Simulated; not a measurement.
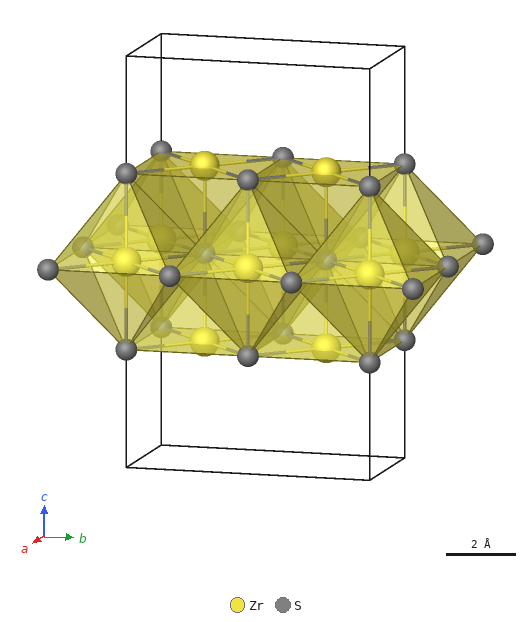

Figure 1. The structure as given in the input (polyhedral view of the 1 × 2 repeat of the cell, with the vacuum cut short, seen slightly off an axis; polyhedra are completed across the faces of the cell).

**Run report: ZrS, geometry relaxation (part 1 of 2)**

The run: geometry relaxation of ZrS (slab, 6 atoms in the cell). Method and program: DFT, PBE, plane waves, PAW, no spin polarisation.

The structure derives from an entry of the Crystallography Open Database. Some settings of this run were made unusual or wrong on purpose. The input holds or restrains some coordinates.

Input
```yaml
crystal:
  lattice:
    - [3.6971220905, 0.0, 0.0]
    - [0.0, 3.6971220905, 0.0]
    - [0.0, 0.0, 22.2285202021]
  atoms:
    - { symbol: Zr, position: [0.5, 0.5, 0.3823916267] }
    - { symbol: S, position: [0.0, 0.0, 0.3823916267] }
    - { symbol: Zr, position: [0.0, 0.0, 0.5] }
    - { symbol: S, position: [0.5, 0.5, 0.5] }
    - { symbol: Zr, position: [0.5, 0.5, 0.6176083733] }
    - { symbol: S, position: [0.0, 0.0, 0.6176083733] }
basis:
  ecutwfc: 420
  ecutrho_ratio: 2
kpoints:
  mp_grid: { grid: [8, 8, 1] }
hamiltonian:
  xc: pbe
scf:
  occupations: { method: gaussian, width: 0.1 }
  max_iter: 100
output:
  forces: true
  eigenvalues: true
relax:
  adjacent_minimum: "off"
  f_tol: 0.03
  max_steps: 70
  constraints: [{ sites: [0, 1] }]
efield:
  axis: 3
  dipole_correction: true
  ramp_width: 0.04
```

Hardware: 1 thread of Arm Neoverse V1, 112 GiB of memory available, shared host.

Run as:
```bash
dft run input.yaml --threads 1 --pin off --max-ram 2560MiB --backend cpu --events-out ev --progress --plain --runs-dir out
```

Output
```
Warning: basis.ecutrho_ratio = 2 (ecutrho = 840 eV) is below the records' recommended 1680 eV
settings of this run that can trade accuracy for cost: basis.ecutrho_ratio < 4. Do not mix this run's numbers with those of runs without the same settings; the input reference describes each key
The last accepted step is kept in [file] (removed where the run ends without a failure and the disk answers)
Engine: dft, aarch64-unknown-linux-gnu
Pseudopotentials: kind: paw
Pseudopotential: Zr, paw, valence charge 12, recommended cutoff 420 eV (normal), Zr.paw
Pseudopotential: S, paw, valence charge 6, recommended cutoff 420 eV (normal), S.paw
Functional definition: PBE
  parameter kappa = 0.804
  parameter beta = 0.06672455060314922
  exchange = pbe_x(kappa = kappa, mu = beta*pi^2/3)
  correlation = pbe_c(beta = beta)
Crystal: 6 atoms, lattice volume = 303.835 Å³
Basis set: ecut = 420 eV, 5939 PW (Γ), exchange–correlation on 48×48×256 points (8 copies of the dense FFT grid, shifted against one another)
Bands: 33, of which v1, the nominal top of the filled ones, is band 27 counted from 1 (26 counted from 0)
Symmetry: 8 space group operations
k-points: 15 of 64
Non-local potential: Zr, projectors of the file, l = 0: 3, l = 1: 2, l = 2: 2, l = 3: 2
Non-local potential: S, projectors of the file, l = 0: 2, l = 1: 2, l = 2: 2
PAW form: soft (Blöchl's): semilocal exchange-correlation on the pseudo side does not see the compensation charge
PAW one-centre angular grid: Zr, 590 points (default); XC on 64 Gauss nodes
PAW one-centre angular grid: S, 110 points (default); XC on 64 Gauss nodes
Initial density: superposition of atomic densities (neutral atoms: chi_scale 0, normalization atom), corrected by the library's trained network
Initial wavefunctions: pseudopotential atomic-orbital guess
Functional: x = pbe(κ = 0.804, μ = 0.2195149727645171), c = pbe(β = 0.06672455060314922)
SCF iter   1: F=—  HF=-15264.666585 eV  |F-HF|=—  |Δ(HF+E_count)|=         —  Δρ=4.64e-3  dr2=4.99e-1  ethr=1.77e-3  p=0.000 e·Å  D=4.44e-14 V/Å  ΔV_dip=-0.00 eV  dr2_dipole=9.67e-8  V_vac-E_F(+/−)=3.25/3.25 eV  ⟨swp⟩=8.4  Hψ=2411  notcnv=0
efield: sawtooth ramp at fractional position 0.9800 (placed from the atoms, in the widest stretch of the axis that holds none; the zero of the levels goes with the place), width 0.0400; the density the first Hamiltonian is built on has a dipole p = 0.000 e·Å; the dipole correction subtracts the counter field D = 4.44e-14 V/Å, which shifts the + side's vacuum level by -0.00 eV against the − side's; the planar-averaged density in the ramp window peaks in size at 9.2e-6 e/Å³
preconditioner: auto → LDOS  [metal: Δε(μ)=0.026 eV  Ē_g=7.450 eV  σ=0.100 eV  W_gap=0.15  n_scr=50 (ndim 8)  ℏωp=11.7 eV  f_vac=0.571  D(μ)=6.15/eV (n_scr^D=40)  β→1.0]
SCF iter   2: F=—  HF=-15264.639038 eV  |F-HF|=—  |Δ(HF+E_count)|=   2.75e-2  Δρ=2.21e-3  dr2=2.09e-2  ethr=9.24e-4  p=0.000 e·Å  D=6.95e-6 V/Å  ΔV_dip=-0.00 eV  dr2_dipole=1.65e-7  V_vac-E_F(+/−)=3.20/3.20 eV  ⟨swp⟩=2.0  Hψ=786  notcnv=0  defer=9
SCF iter   3: F=—  HF=-15264.637407 eV  |F-HF|=—  |Δ(HF+E_count)|=   1.63e-3  Δρ=8.35e-4  dr2=1.04e-2  ethr=3.87e-5  p=0.000 e·Å  D=5.68e-6 V/Å  ΔV_dip=-0.00 eV  dr2_dipole=7.76e-10  V_vac-E_F(+/−)=3.20/3.20 eV  ⟨swp⟩=2.0  Hψ=850  notcnv=0  defer=9
SCF iter   4: F=—  HF=-15264.636226 eV  |F-HF|=—  |Δ(HF+E_count)|=   1.18e-3  Δρ=1.37e-4  dr2=2.35e-4  ethr=1.92e-5  p=0.000 e·Å  D=3.78e-6 V/Å  ΔV_dip=-0.00 eV  dr2_dipole=2.65e-9  V_vac-E_F(+/−)=3.18/3.18 eV  ⟨swp⟩=2.1  Hψ=646  notcnv=0  defer=7
SCF iter   5: F=—  HF=-15264.636231 eV  |F-HF|=—  |Δ(HF+E_count)|=   5.03e-6  Δρ=4.83e-5  dr2=2.73e-5  ethr=4.36e-7  p=0.000 e·Å  D=2.18e-6 V/Å  ΔV_dip=-0.00 eV  dr2_dipole=2.00e-10  V_vac-E_F(+/−)=3.17/3.17 eV  ⟨swp⟩=2.3  Hψ=735  notcnv=0  defer=7
SCF iter   6: F=-15264.636231 eV  HF=-15264.636232 eV  |F-HF|=6.95e-7  |Δ(HF+E_count)|=   1.30e-6  Δρ=1.74e-5  dr2=1.89e-6  ethr=4.17e-8  p=0.000 e·Å  D=1.13e-6 V/Å  ΔV_dip=-0.00 eV  dr2_dipole=5.79e-11  V_vac-E_F(+/−)=3.17/3.17 eV  ⟨swp⟩=11.0  Hψ=2372  notcnv=0
SCF 1 converged in 6 iterations: F = -15264.636231 eV  dr2 = 1.89e-6
  greatest PAW one-centre occupation: 0.996 electrons in one spin orbital (limit 2), on the Zr atom at site 0 (counted from 0), in its partial waves of l = 0
relax step   1: F+E_penalty+E_count = -15264.63623143 eV  Δ(F+E_penalty+E_count) = +0.000e0 eV  max|allowed force component| = 1.663e0 eV/Å  Δτ_max = 0.0000 Å  (6 SCF iters, dr2 threshold 2.25e-5 eV, accepted)
Initial density: handed on by an earlier stage of this run
Initial wavefunctions: those handed on with the density
iter 1 solved again at ethr=5.86e-4 eV; its pass at ethr=3.10e-3 eV (dr2=3.17e-1 eV) is discarded
SCF iter   1: F=—  HF=-15265.047555 eV  |F-HF|=—  |Δ(HF+E_count)|=         —  Δρ=5.11e-3  dr2=3.37e-1  ethr=5.86e-4  p=0.000 e·Å  D=2.88e-6 V/Å  ΔV_dip=-0.00 eV  dr2_dipole=6.34e-2  V_vac-E_F(+/−)=3.18/3.18 eV  ⟨swp⟩=1.9  Hψ=2043  notcnv=0  defer=7
efield: sawtooth ramp at fractional position 0.9800 (handed on by an earlier solve), width 0.0400; the density the first Hamiltonian is built on has a dipole p = 0.000 e·Å; the dipole correction subtracts the counter field D = 2.88e-6 V/Å, which shifts the + side's vacuum level by -0.00 eV against the − side's; the planar-averaged density in the ramp window peaks in size at 5.6e-6 e/Å³
preconditioner: auto → LDOS  [metal: Δε(μ)=0.010 eV  Ē_g=7.450 eV  σ=0.100 eV  W_gap=0.05  n_scr=50 (ndim 8)  ℏωp=11.7 eV  f_vac=0.576  D(μ)=6.66/eV (n_scr^D=42)  β→1.0]
SCF iter   2: F=—  HF=-15265.023043 eV  |F-HF|=—  |Δ(HF+E_count)|=   2.45e-2  Δρ=2.24e-3  dr2=3.34e-2  ethr=5.86e-4  p=0.003 e·Å  D=1.63e-3 V/Å  ΔV_dip=-0.04 eV  dr2_dipole=5.00e-3  V_vac-E_F(+/−)=3.14/3.18 eV  ⟨swp⟩=2.3  Hψ=784  notcnv=0  defer=7
SCF iter   3: F=—  HF=-15265.021733 eV  |F-HF|=—  |Δ(HF+E_count)|=   1.31e-3  Δρ=1.45e-3  dr2=2.55e-2  ethr=6.18e-5  p=0.000 e·Å  D=3.52e-5 V/Å  ΔV_dip=-0.00 eV  dr2_dipole=2.82e-3  V_vac-E_F(+/−)=3.16/3.16 eV  ⟨swp⟩=2.5  Hψ=868  notcnv=0  defer=9
SCF iter   4: F=—  HF=-15265.017968 eV  |F-HF|=—  |Δ(HF+E_count)|=   3.77e-3  Δρ=3.04e-4  dr2=1.64e-3  ethr=4.73e-5  p=0.000 e·Å  D=2.85e-4 V/Å  ΔV_dip=-0.01 eV  dr2_dipole=6.43e-4  V_vac-E_F(+/−)=3.16/3.17 eV  ⟨swp⟩=2.0  Hψ=715  notcnv=0  defer=9
SCF iter   5: F=—  HF=-15265.017882 eV  |F-HF|=—  |Δ(HF+E_count)|=   8.56e-5  Δρ=1.12e-4  dr2=1.20e-4  ethr=3.05e-6  p=-0.000 e·Å  D=-1.88e-4 V/Å  ΔV_dip=0.00 eV  dr2_dipole=3.12e-5  V_vac-E_F(+/−)=3.18/3.17 eV  ⟨swp⟩=2.1  Hψ=717  notcnv=0  defer=9
SCF iter   6: F=-15265.017863 eV  HF=-15265.017884 eV  |F-HF|=2.15e-5  |Δ(HF+E_count)|=   1.78e-6  Δρ=4.01e-5  dr2=2.00e-5  ethr=1.85e-7  p=-0.000 e·Å  D=-2.36e-4 V/Å  ΔV_dip=0.01 eV  dr2_dipole=7.06e-6  V_vac-E_F(+/−)=3.18/3.17 eV  ⟨swp⟩=9.3  Hψ=2550  notcnv=0
SCF 2 converged in 6 iterations: F = -15265.017863 eV  dr2 = 2.00e-5
  greatest PAW one-centre occupation: 0.996 electrons in one spin orbital (limit 2), on the Zr atom at site 4 (counted from 0), in its partial waves of l = 0
relax step   2: F+E_penalty+E_count = -15265.01786277 eV  Δ(F+E_penalty+E_count) = -3.816e-1 eV  max|allowed force component| = 6.383e-1 eV/Å  Δτ_max = 0.1949 Å  (6 SCF iters, dr2 threshold 1.00e-4 eV, accepted)
iter 1 solved again at ethr=4.09e-4 eV; its pass at ethr=3.10e-3 eV (dr2=2.21e-1 eV) is discarded
SCF iter   1: F=—  HF=-15265.095073 eV  |F-HF|=—  |Δ(HF+E_count)|=         —  Δρ=5.37e-3  dr2=2.38e-1  ethr=4.09e-4  p=-0.000 e·Å  D=-2.39e-4 V/Å  ΔV_dip=0.01 eV  dr2_dipole=1.52e-2  V_vac-E_F(+/−)=3.21/3.21 eV  ⟨swp⟩=1.9  Hψ=2062  notcnv=0  defer=5
efield: sawtooth ramp at fractional position 0.9800 (handed on by an earlier solve), width 0.0400; the density the first Hamiltonian is built on has a dipole p = -0.000 e·Å; the dipole correction subtracts the counter field D = -2.39e-4 V/Å, which shifts the + side's vacuum level by +0.01 eV against the − side's; the planar-averaged density in the ramp window peaks in size at 3.4e-6 e/Å³
preconditioner: auto → LDOS  [metal: Δε(μ)=0.007 eV  Ē_g=7.443 eV  σ=0.100 eV  W_gap=0.04  n_scr=50 (ndim 8)  ℏωp=11.7 eV  f_vac=0.580  D(μ)=9.32/eV (n_scr^D=60)  β→1.0]
SCF iter   2: F=—  HF=-15265.072436 eV  |F-HF|=—  |Δ(HF+E_count)|=   2.26e-2  Δρ=1.86e-3  dr2=4.29e-2  ethr=4.09e-4  p=-0.010 e·Å  D=-5.78e-3 V/Å  ΔV_dip=0.13 eV  dr2_dipole=7.28e-4  V_vac-E_F(+/−)=3.28/3.15 eV  ⟨swp⟩=2.1  Hψ=712  notcnv=0  defer=5
SCF iter   3: F=—  HF=-15265.069878 eV  |F-HF|=—  |Δ(HF+E_count)|=   2.56e-3  Δρ=9.31e-4  dr2=1.13e-2  ethr=7.95e-5  p=-0.015 e·Å  D=-8.80e-3 V/Å  ΔV_dip=0.20 eV  dr2_dipole=1.30e-3  V_vac-E_F(+/−)=3.32/3.13 eV  ⟨swp⟩=2.3  Hψ=756  notcnv=0  defer=5
SCF iter   4: F=—  HF=-15265.069189 eV  |F-HF|=—  |Δ(HF+E_count)|=   6.89e-4  Δρ=2.91e-4  dr2=6.14e-4  ethr=2.09e-5  p=-0.019 e·Å  D=-1.11e-2 V/Å  ΔV_dip=0.25 eV  dr2_dipole=4.72e-5  V_vac-E_F(+/−)=3.36/3.11 eV  ⟨swp⟩=2.0  Hψ=695  notcnv=0  defer=7
SCF iter   5: F=—  HF=-15265.069106 eV  |F-HF|=—  |Δ(HF+E_count)|=   8.30e-5  Δρ=8.74e-5  dr2=4.97e-5  ethr=1.14e-6  p=-0.020 e·Å  D=-1.17e-2 V/Å  ΔV_dip=0.26 eV  dr2_dipole=8.39e-6  V_vac-E_F(+/−)=3.37/3.11 eV  ⟨swp⟩=2.1  Hψ=809  notcnv=0  defer=7
SCF iter   6: F=-15265.069097 eV  HF=-15265.069108 eV  |F-HF|=1.17e-5  |Δ(HF+E_count)|=   2.12e-6  Δρ=3.65e-5  dr2=1.21e-5  ethr=4.72e-8  p=-0.020 e·Å  D=-1.17e-2 V/Å  ΔV_dip=0.26 eV  dr2_dipole=2.00e-6  V_vac-E_F(+/−)=3.37/3.11 eV  ⟨swp⟩=11.7  Hψ=2597  notcnv=0
SCF 3 converged in 6 iterations: F = -15265.069097 eV  dr2 = 1.21e-5
relax step   3: F+E_penalty+E_count = -15265.06909683 eV  Δ(F+E_penalty+E_count) = -5.123e-2 eV  max|allowed force component| = 4.542e-1 eV/Å  Δτ_max = 0.1748 Å  (6 SCF iters, dr2 threshold 2.55e-5 eV, accepted)
SCF iter   1: F=—  HF=-15265.098758 eV  |F-HF|=—  |Δ(HF+E_count)|=         —  Δρ=3.26e-3  dr2=2.76e-1  ethr=7.53e-4  p=-0.020 e·Å  D=-1.17e-2 V/Å  ΔV_dip=0.26 eV  dr2_dipole=6.78e-2  V_vac-E_F(+/−)=3.34/3.08 eV  ⟨swp⟩=4.0  Hψ=1192  notcnv=0  defer=11
efield: sawtooth ramp at fractional position 0.9800 (handed on by an earlier solve), width 0.0400; the density the first Hamiltonian is built on has a dipole p = -0.020 e·Å; the dipole correction subtracts the counter field D = -1.17e-2 V/Å, which shifts the + side's vacuum level by +0.26 eV against the − side's; the planar-averaged density in the ramp window peaks in size at 2.1e-6 e/Å³
preconditioner: auto → LDOS  [metal: Δε(μ)=0.027 eV  Ē_g=7.446 eV  σ=0.100 eV  W_gap=0.15  n_scr=50 (ndim 8)  ℏωp=11.7 eV  f_vac=0.576  D(μ)=8.35/eV (n_scr^D=58)  β→1.0]
SCF iter   2: F=—  HF=-15265.083772 eV  |F-HF|=—  |Δ(HF+E_count)|=   1.50e-2  Δρ=1.80e-3  dr2=5.46e-2  ethr=5.10e-4  p=-0.021 e·Å  D=-1.28e-2 V/Å  ΔV_dip=0.28 eV  dr2_dipole=2.05e-2  V_vac-E_F(+/−)=3.40/3.11 eV  ⟨swp⟩=2.1  Hψ=780  notcnv=0  defer=11
SCF iter   3: F=—  HF=-15265.082807 eV  |F-HF|=—  |Δ(HF+E_count)|=   9.65e-4  Δρ=1.28e-3  dr2=2.79e-2  ethr=1.01e-4  p=-0.018 e·Å  D=-1.10e-2 V/Å  ΔV_dip=0.24 eV  dr2_dipole=4.25e-3  V_vac-E_F(+/−)=3.38/3.14 eV  ⟨swp⟩=2.0  Hψ=714  notcnv=0  defer=11
SCF iter   4: F=—  HF=-15265.080230 eV  |F-HF|=—  |Δ(HF+E_count)|=   2.58e-3  Δρ=3.09e-4  dr2=2.34e-3  ethr=5.16e-5  p=-0.019 e·Å  D=-1.12e-2 V/Å  ΔV_dip=0.25 eV  dr2_dipole=1.03e-3  V_vac-E_F(+/−)=3.40/3.15 eV  ⟨swp⟩=2.0  Hψ=676  notcnv=0  defer=11
SCF iter   5: F=—  HF=-15265.080093 eV  |F-HF|=—  |Δ(HF+E_count)|=   1.37e-4  Δρ=1.08e-4  dr2=1.48e-4  ethr=4.33e-6  p=-0.018 e·Å  D=-1.06e-2 V/Å  ΔV_dip=0.24 eV  dr2_dipole=5.85e-5  V_vac-E_F(+/−)=3.40/3.16 eV  ⟨swp⟩=2.1  Hψ=601  notcnv=0  defer=11
SCF iter   6: F=-15265.080088 eV  HF=-15265.080096 eV  |F-HF|=8.17e-6  |Δ(HF+E_count)|=   3.39e-6  Δρ=3.78e-5  dr2=1.03e-5  ethr=5.63e-8  p=-0.017 e·Å  D=-1.04e-2 V/Å  ΔV_dip=0.23 eV  dr2_dipole=3.81e-6  V_vac-E_F(+/−)=3.39/3.16 eV  ⟨swp⟩=10.2  Hψ=2690  notcnv=0
SCF 4 converged in 6 iterations: F = -15265.080088 eV  dr2 = 1.03e-5
relax step   4: F+E_penalty+E_count = -15265.08008794 eV  Δ(F+E_penalty+E_count) = -1.099e-2 eV  max|allowed force component| = 2.166e-1 eV/Å  Δτ_max = 0.0785 Å  (6 SCF iters, dr2 threshold 3.04e-5 eV, accepted)
```
